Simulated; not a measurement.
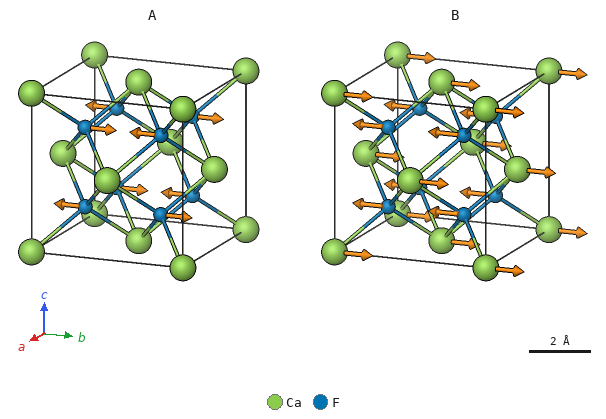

Modes of a crystal of CaF2 relaxed at −3 GPa, space group Fm-3m (No. 225), at the zone centre (one member of each degenerate set). The orange arrows are the displacements of the atoms (eigenvector over the root of the mass), of arbitrary overall length and sign. The picture is a ball-and-stick view of the conventional cell (4 times the calculation's cell), seen slightly off an axis. Lengths and directions refer to the drawn axes.

Level of theory: DFT LDA, scalar-relativistic, plane waves, PAW.

Frequencies are those without the non-analytic (LO–TO) term.

**Which are infrared-active and which Raman-active?**

A is T₂g, Raman-active by symmetry (322 cm⁻¹). B is T₁u, infrared-active by symmetry (255 cm⁻¹). The crystal has a centre of inversion, so no mode is both.

The LDA phonon run behind this took 53 s of wall time on one thread of Intel Xeon at 2.5 GHz (Skylake/Cascade Lake), with a peak memory of 0.53 GiB. The host was shared, so the time is rough. The program was a development build.
